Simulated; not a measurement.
# SiO₂: a changed input and its effect

System: SiO₂ (C2, 9 atoms in the cell).
Method of the first run: DFT PBEsol, scalar-relativistic, plane waves, PAW, no spin polarisation.

The structure derives from a Materials Project entry. Text and figures count atoms from 1; the logs count them from 0 in places.

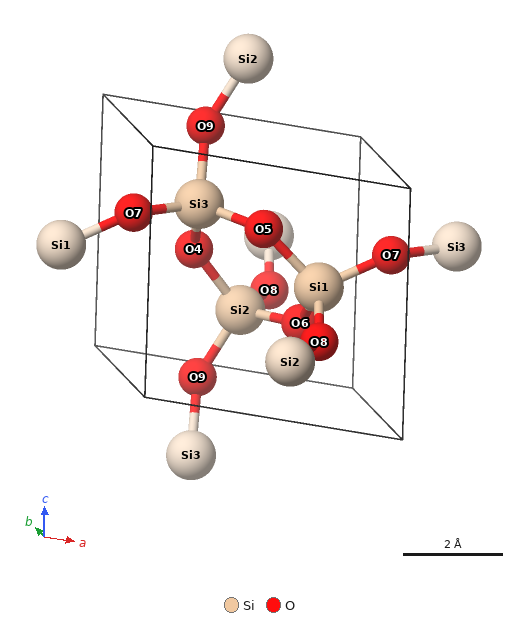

**Figure 1.** The input geometry (ball-and-stick view of the cell of the calculation, seen slightly off an axis; neighbours outside the cell are drawn fainter; atoms are numbered from 1 in the order of the input). An atom can appear more than once, as a periodic image. Near neighbours in the periodic cell (some may lie outside the picture): Si has 4 O at 1.62 to 1.69 Å; O has 2 Si at 1.62 to 1.69 Å.

### Input, the first run
```yaml
crystal:
  lattice:
    - [3.9972591552, 2.4001313952, 2.6207600052]
    - [-3.9972591552, 2.4001313952, 2.6207600052]
    - [0.0, -4.8002627905, 2.6207600052]
  atoms:
    - { symbol: Si, position: [0.7148240461, 0.2851759539, 0.5] }
    - { symbol: Si, position: [0.5, 0.7148240461, 0.2851759539] }
    - { symbol: Si, position: [0.2851759539, 0.5, 0.7148240461] }
    - { symbol: O, position: [0.3089712515, 0.6910287485, 0.5] }
    - { symbol: O, position: [0.5, 0.3089712515, 0.6910287485] }
    - { symbol: O, position: [0.6910287485, 0.5, 0.3089712515] }
    - { symbol: O, position: [0.0, 0.3336112381, 0.6663887619] }
    - { symbol: O, position: [0.6663887619, 0.0, 0.3336112381] }
    - { symbol: O, position: [0.3336112381, 0.6663887619, 0.0] }
basis:
  ecutwfc: 420
kpoints:
  mp_grid: { grid: [6, 6, 6] }
hamiltonian:
  xc: pbesol
scf:
  occupations: { method: gaussian, width: 0.05 }
output:
  forces: true
  stress: true
  eigenvalues: true
  write_density: true
  write_potential: true
  elf: true
  volumetric_format: npy
```

Launched with:
```bash
dft run input.yaml --threads 2 --pin off --max-ram 5120MiB --backend cpu --events-out ev --progress --plain --runs-dir out
```

Hardware: 2 threads of Intel Xeon @ 2.60GHz (Ice Lake), 24 GiB of memory available, shared host.

### Output, shortened to warnings, some set-up lines, iterations and results (the first run)
```
WARN: The input density's exchange-correlation potential varies sharply where the density is thin. Do not read a vacuum level from v_tot or v_xc, or from such a field of the output density. On a cell that repeats whose density bears no net charge and no dipole along the vacuum's axis use v_es (v_loc + v_h of the components); under efield.dipole_correction with no amplitude use v_es + v_field, …
Basis set: ecut = 420 eV, 2935 PW (Γ), exchange–correlation on 72×72×80 points (8 copies of the dense FFT grid, shifted against one another)
Symmetry: 2 space group operations
k-points: 68 of 216 (time reversal used)
Initial density: superposition of atomic densities (neutral atoms: chi_scale 0, normalization atom), corrected by the library's trained network
[...]
SCF iter   1: F=—  HF=-5239.485183 eV  |F-HF|=—  |Δ(HF+E_count)|=         —  Δρ=1.10e-2  dr2=1.41e-1  ethr=1.77e-3  ⟨swp⟩=7.1  Hψ=12230  notcnv=0  defer=67
SCF iter   2: F=—  HF=-5239.445805 eV  |F-HF|=—  |Δ(HF+E_count)|=   3.94e-2  Δρ=1.91e-3  dr2=2.52e-3  ethr=2.94e-4  ⟨swp⟩=2.6  Hψ=4351  notcnv=0  defer=215
SCF iter   3: F=—  HF=-5239.445798 eV  |F-HF|=—  |Δ(HF+E_count)|=   7.11e-6  Δρ=6.81e-4  dr2=5.55e-4  ethr=5.25e-6  ⟨swp⟩=2.0  Hψ=3251  notcnv=0  defer=215
SCF iter   4: F=—  HF=-5239.446114 eV  |F-HF|=—  |Δ(HF+E_count)|=   3.16e-4  Δρ=1.79e-4  dr2=4.78e-5  ethr=1.16e-6  ⟨swp⟩=2.6  Hψ=3730  notcnv=0  defer=215
SCF iter   5: F=—  HF=-5239.445916 eV  |F-HF|=—  |Δ(HF+E_count)|=   1.98e-4  Δρ=8.20e-5  dr2=1.02e-5  ethr=9.96e-8  ⟨swp⟩=2.0  Hψ=3251  notcnv=0  defer=215
SCF iter   6: F=—  HF=-5239.445917 eV  |F-HF|=—  |Δ(HF+E_count)|=   1.10e-6  Δρ=1.70e-5  dr2=6.73e-7  ethr=2.12e-8  ⟨swp⟩=2.0  Hψ=3109  notcnv=0  defer=215
SCF iter   7: F=-5239.445918 eV  HF=-5239.445918 eV  |F-HF|=9.31e-9  |Δ(HF+E_count)|=   3.36e-7  Δρ=5.36e-6  dr2=4.70e-8  ethr=2.08e-10  ⟨swp⟩=16.2  Hψ=18196  notcnv=0
SCF 1 converged in 7 iterations: F = -5239.445918 eV  dr2 = 4.70e-8
WARN: The input density's exchange-correlation potential varies sharply where the density is thin. Do not read a vacuum level from v_tot or v_xc, or from such a field of the output density. On a cell that repeats whose density bears no net charge and no dipole along the vacuum's axis use v_es …
SCF converged after 7 iterations
Free energy (F): -5239.445918 eV
Harris-Foulkes:  -5239.445918 eV  (|F-HF|=9.31e-9)
Internal energy: -5239.445918 eV  (E = F + TS)
E sigma→0 (E₀):  -5239.445918 eV
Fermi energy:    2.615836 eV
--- Per-component energies (eV) ---
  E_band       = -323.114000
  E_kinetic    = 1194.487285
  E_local      = -3863.361342  (includes V_loc(G=0)·N_el)
  E_nonlocal   = 360.688750
[...]
```

The input of the second run differs as follows (lines with − go, lines with + come):
```diff
+  max_iter: 60
-  write_density: true
-  write_potential: true
-  elf: true
-  volumetric_format: npy
+magnetization:
+  spin_polarized: true
+  initial_magnetization: 7
```

How does the second run compare with the first run?

The energy is the same within 0.01 meV per atom. With spin allowed, the absolute moment of the cell comes to 0.00 μB. The SCF takes 16 iterations against 7. On the same kind of shared host the second run took about 3.1 times as long. The two runs start from different initial densities, which also moves the count.

### Output, shortened to warnings, some set-up lines, iterations and results (the second run)
```
WARN: the starting moments were not kept: the SCF closed with an absolute magnetisation of 2.2e-6 μB, where they sum to 7 μB in size (9 sites). That is at most 0.1 of that sum. Measured as dr2_m measures the in/out step, that magnetisation stands 6.0e-13 eV from none, at or under the dr2_threshold of 1.0e-7 eV: it is no larger than a step whose dr2_m would equal this threshold. The system may …
Basis set: ecut = 420 eV, 2935 PW (Γ), exchange–correlation on 72×72×80 points (8 copies of the dense FFT grid, shifted against one another)
Symmetry: 2 space group operations
k-points: 68 of 216 (time reversal used)
Initial density: superposition of atomic densities (chi_scale 0.1, normalization cell, long waves kept (reshape's long-wave potential 0.03 eV rms))
[...]
SCF iter   1: F=—  HF=-5210.831794 eV  |F-HF|=—  |Δ(HF+E_count)|=         —  Δρ=5.43e-2 (↑3.01e-2 ↓5.43e-2)  dr2=6.36e0  dr2_m=9.81e-1  M=7.000 μB ∫|m|=7.000 μB  β_m=1.00  …
SCF iter   2: F=—  HF=-5240.015806 eV  |F-HF|=—  |Δ(HF+E_count)|=         —  Δρ=8.64e-2 (↑3.98e-2 ↓8.64e-2)  dr2=9.58e0  dr2_m=4.05e0  M=0.000 μB ∫|m|=0.570 μB  β_m=0.30  …
SCF iter   3: F=—  HF=-5238.796679 eV  |F-HF|=—  |Δ(HF+E_count)|=    1.22e0  Δρ=4.96e-2 (↑3.70e-2 ↓4.96e-2)  dr2=2.17e0  dr2_m=2.10e0  M=0.000 μB ∫|m|=0.431 μB  β_m=0.30  …
SCF iter   4: F=—  HF=-5238.887639 eV  |F-HF|=—  |Δ(HF+E_count)|=   9.10e-2  Δρ=3.40e-2 (↑3.40e-2 ↓2.68e-2)  dr2=4.09e-1  dr2_m=1.10e0  M=0.000 μB ∫|m|=0.323 μB  β_m=0.30  …
SCF iter   5: F=—  HF=-5239.141944 eV  |F-HF|=—  |Δ(HF+E_count)|=   2.54e-1  Δρ=2.11e-2 (↑1.94e-2 ↓2.11e-2)  dr2=2.04e-2  dr2_m=5.64e-1  M=0.000 μB ∫|m|=0.250 μB  β_m=0.30  …
[... 7 lines ...]
SCF iter  13: F=—  HF=-5239.445918 eV  |F-HF|=—  |Δ(HF+E_count)|=   3.68e-6  Δρ=5.85e-6 (↑4.74e-6 ↓5.85e-6)  dr2=6.08e-8  dr2_m=2.20e-8  M=0.000 μB ∫|m|=0.000 μB  β_m=0.96  …
SCF iter  14: F=—  HF=-5239.445918 eV  |F-HF|=—  |Δ(HF+E_count)|=   5.03e-8  Δρ=4.11e-6 (↑4.11e-6 ↓4.05e-6)  dr2=7.02e-8  dr2_m=3.02e-10  M=0.000 μB ∫|m|=0.000 μB  β_m=0.73  …
SCF iter  15: F=—  HF=-5239.445918 eV  |F-HF|=—  |Δ(HF+E_count)|=   1.96e-8  Δρ=3.06e-7 (↑2.82e-7 ↓3.06e-7)  dr2=5.85e-10  dr2_m=4.89e-11  M=0.000 μB ∫|m|=0.000 μB  β_m=0.87  …
SCF iter  16: F=-5239.445918 eV  HF=-5239.445918 eV  |F-HF|=1.86e-10  |Δ(HF+E_count)|=  6.15e-10  Δρ=2.74e-7 (↑2.51e-7 ↓2.74e-7)  dr2=3.35e-10  dr2_m=3.24e-12  M=0.000 μB …
SCF 1 converged in 16 iterations: F = -5239.445918 eV  dr2 = 3.35e-10
WARN: the starting moments were not kept: the SCF closed with an absolute magnetisation of 2.2e-6 μB, where they sum to 7 μB in size (9 sites). That is at most 0.1 of that sum. Measured as dr2_m measures the in/out step, that magnetisation stands 6.0e-13 eV from none, at or under the dr2_threshold …
SCF converged after 16 iterations
Magnetization: 0.0000 μB (24.0000 up, 24.0000 down)
Absolute magnetization: 0.0000 μB (∫|ρ↑−ρ↓|, with the PAW one-centre terms)
Spin contamination: 0.0000 ħ² per cell (⟨S²⟩ above its minimum at these occupations)
Per-site moments (μB) at R_I (Å): [(1.9834248691229128e-8, 0.6667472152438557), (3.94082679423488e-8, 0.6729200451348337), (3.940826800024402e-8, 0.6729200451348337), (-3.285217059627128e-7, 0.6950967430795106), (-1.499561064590473e-7, 0.6729200451348337), (-1.4995610651304207e-7, …
Free energy (F): -5239.445918 eV
Harris-Foulkes:  -5239.445918 eV  (|F-HF|=1.86e-10)
Internal energy: -5239.445918 eV  (E = F + TS)
E sigma→0 (E₀):  -5239.445918 eV
Fermi energy:    2.615815 eV
--- Per-component energies (eV) ---
  E_band       = -323.114918
  E_kinetic    = 1194.487069
[...]
```

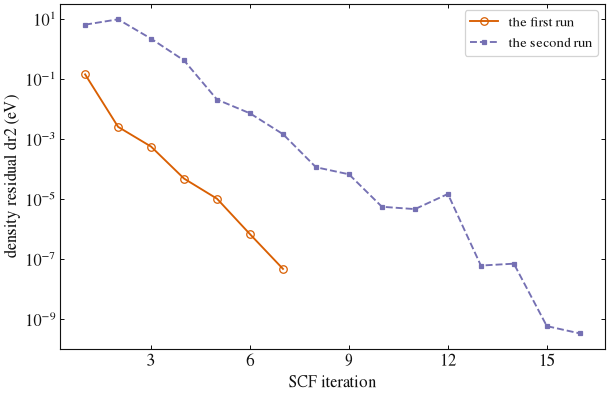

**Figure 2.** Convergence of the two runs: density residual dr2 against the SCF iteration. The first run takes 7 iterations in all, and the second run takes 16.

### The two runs side by side

| quantity | the first run | the second run |
| --- | --- | --- |
| outcome | converged | converged |
| free energy per atom (eV) | −582.1607 | −582.1607 |
| gap on the mesh (eV) | 5.41 | 5.41 |
| pressure (GPa) | −5.09 | −5.09 |
| largest force (eV/Å) | 1.157 | 1.157 |
| SCF iterations | 7 | 16 |
| irreducible k-points | 68 | 68 |
| plane waves at Γ | 2935 | 2935 |
| net moment of the cell (μB) | – | 0.00 |
| absolute moment of the cell (μB) | – | 0.00 |
| wall time (shared host) | 14 s | 43 s |

For the first run: Warnings: the exchange-correlation potential is rough where the density is thin. For the second run: This input holds a deliberate fault: a spin that needn't suit the system (`magnetization`). It hardly changed the energy here: the run converged to that of the sound run within 1 meV per atom. Warnings: starting moments were lost or changed.
